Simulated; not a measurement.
# Calculations on GaN

## 1. Relaxation

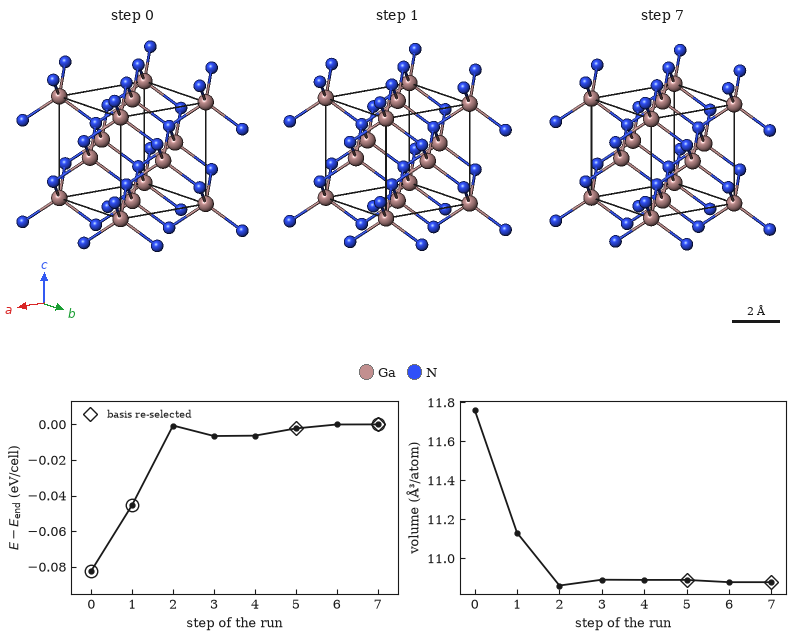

Frames of a relaxation of solid GaN (set up in F-43m), marked on the history of the run. Style: ball-and-stick. Shown: the conventional cell (4 times the calculation's cell), from a free direction. Lengths and directions refer to the drawn axes.

Case: relaxed at 16 GPa.

The calculation used an electronic-structure code, DFT PBE, scalar-relativistic, plane waves, PAW.

The input:
```yaml
crystal:
  lattice:
    - [0.0, 2.2742384951, 2.2742384951]
    - [2.2742384951, 0.0, 2.2742384951]
    - [2.2742384951, 2.2742384951, 0.0]
  atoms:
    - { symbol: Ga, position: [0.0, 0.0, 0.0] }
    - { symbol: "N", position: [0.75, 0.75, 0.75] }
basis:
  ecutwfc: 420
kpoints:
  mp_grid: { grid: [10, 10, 10] }
hamiltonian:
  xc: pbe
scf:
  occupations: { method: fixed }
output:
  forces: true
  stress: true
  eigenvalues: true
relax:
  adjacent_minimum: "off"
  f_tol: 0.001
  max_steps: 60
  cell: { stress_tol: 0.02, p_target: 16.0 }
```

Run as
```bash
dft run input.yaml --threads 1 --pin off --max-ram 3072MiB --backend cpu --events-out ev --progress --plain --runs-dir out
```

> What happens along the run?

The energy rises by 82.2 meV per cell of the calculation in 5 accepted moves (7 points after the start). With the target pressure of 16 GPa, the enthalpy E + pV changes by −94.4 meV per cell of the calculation. All forces vanish by symmetry, so only the cell relaxes. Pressure: 0.00 GPa at the start and 15.99 GPa at the end. The SCF was repeated twice at an unchanged geometry on a basis and grid sized afresh for the cell, which shifted the energy by 4.1 meV per cell of the calculation at most. No atom moves by more than 0.005 Å relative to the cell. The volume changes by −7.5 %, with a = b = c 4.548 → 4.431 Å (−2.6 %). Some distances before and after: Ga1–N2 1.970 → 1.919 Å. The space group stays F-43m (No. 216). The run took 14 s on 1 thread of AMD EPYC 7R43 64-Core Processor (Zen 3), with other jobs on the host, peak memory 0.36 GiB. Energy changes below include the shifts from bases selected anew. From step 0 to 1: volume −5.4 %, energy +37.0 meV per cell of the calculation. From step 1 to 7: volume −2.3 %, energy +45.3 meV per cell of the calculation.

```json
{"step": "0", "E − E(0), meV/atom": "0.00", "pressure, GPa": "0.00", "volume, Å³/atom": "11.763", "note": ""}
{"step": "1", "E − E(0), meV/atom": "18.49", "pressure, GPa": "10.92", "volume, Å³/atom": "11.132", "note": ""}
{"step": "2", "E − E(0), meV/atom": "40.80", "pressure, GPa": "16.65", "volume, Å³/atom": "10.861", "note": ""}
{"step": "3", "E − E(0), meV/atom": "37.86", "pressure, GPa": "15.98", "volume, Å³/atom": "10.891", "note": ""}
{"step": "4", "E − E(0), meV/atom": "37.96", "pressure, GPa": "16.00", "volume, Å³/atom": "10.890", "note": ""}
{"step": "5", "E − E(0), meV/atom": "39.98", "pressure, GPa": "15.73", "volume, Å³/atom": "10.890", "note": "same geometry, new basis"}
{"step": "6", "E − E(0), meV/atom": "41.09", "pressure, GPa": "15.99", "volume, Å³/atom": "10.878", "note": ""}
{"step": "7", "E − E(0), meV/atom": "41.12", "pressure, GPa": "15.99", "volume, Å³/atom": "10.878", "note": "same geometry, new basis"}
```

## 2. Relaxation

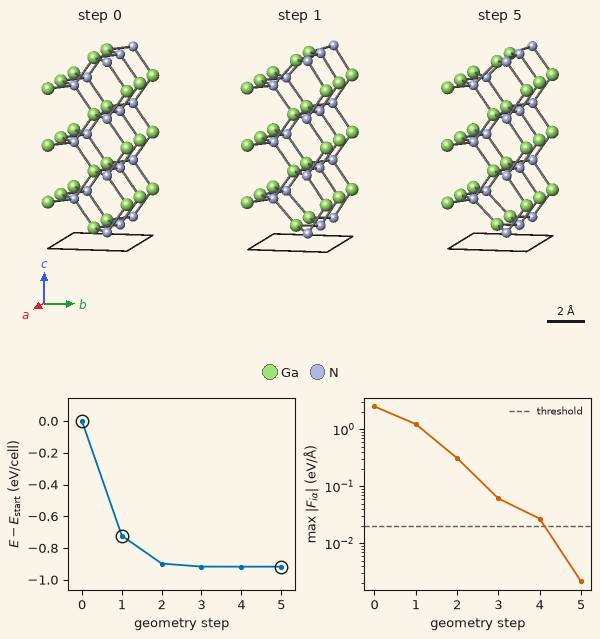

Frames of a relaxation of a slab of composition GaN (cut from the F-43m phase), marked on the history of the run. The picture is a ball-and-stick view of the 2 × 1 repeat of the cell, outlined in the plane, without the vacuum, seen from a free direction.

Case: (1 1 0) slab, atoms relaxed. The slab is the (1 1 0) face of GaN.

Method: DFT LDA, scalar-relativistic, plane waves, PAW. Settings: plane-wave cutoff 420 eV; k-point mesh 8 × 6 × 1; occupations gaussian; smearing width 0.05 eV; no spin polarisation; dipole correction; atoms relaxed in a fixed cell; force threshold 0.02 eV/Å; at most 60 steps.

Describe the path.

Answer. The largest moves relative to the structure's centre, 0.27 Å, are those of Ga atoms. By element the largest moves are Ga 0.27 Å, N 0.04 Å. The lattice vectors keep their values. Near-neighbour distances that change, for instance: Ga–N 1.929 → 1.824 Å, Ga–N 1.929 → 1.966 Å, Ga–N 1.929 → 1.912 Å. Among the angles between lasting bonds that change: Ga–N–Ga 109.5° → 119.5°, N–Ga–N 109.5° → 119.5°, Ga–N–Ga 109.5° → 100.1°. Over 5 geometry steps the energy falls by 0.917 eV per cell of the calculation. The largest force component goes from 2.5 to 0.0022 eV/Å. The run took 69 s on 4 threads of Intel(R) Xeon(R) 6975P-C (Granite Rapids), with other jobs on the host, peak memory 1.1 GiB. From step 0 to 1: Ga atoms move most (0.19 Å), energy −0.722 eV per cell of the calculation. From step 1 to 5: N atoms move most (0.08 Å), energy −0.195 eV per cell of the calculation.

## 3. A change

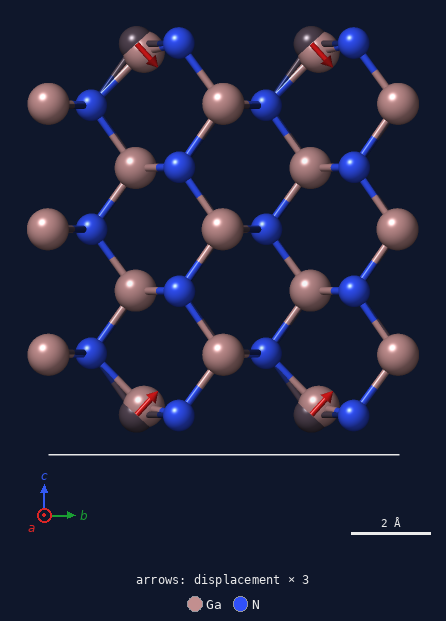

A (1 1 0) slab of GaN as cut from the relaxed bulk, drawn pale, and a changed version of it, drawn solid. The red arrows show how the atoms are displaced, magnified 3 times. The picture is a ball-and-stick view of the 2 × 2 repeat of the cell, outlined in the plane, without the vacuum, seen along the a axis.

These are results of DFT LDA, scalar-relativistic, plane waves, PAW, not measurements. (plane-wave cutoff 420 eV; occupations gaussian; no spin polarisation) The k-mesh is chosen for each cell (10×10×10, 8×6×1). Smearing widths differ between the runs.

**Describe the change and its computed effect.**

The atoms of the slab are relaxed at the bulk's in-plane cell. The surface energy (mean of the two faces) falls from 2.69 to 2.17 J/m². The top spacing, between the GaN and GaN planes, goes from 1.58 to 1.46 Å (−7.6 %), the bottom one (GaN to GaN) from 1.58 to 1.46 Å (−7.6 %). The top plane rumples by 0.22 Å. The cell doesn't change. The largest moves relative to the structure's centre, 0.27 Å, are those of Ga atoms. Largest moves by element: Ga 0.27 Å, N 0.04 Å. Among the bonded contacts that change: Ga–N 1.929 → 1.824 to 1.966 Å.
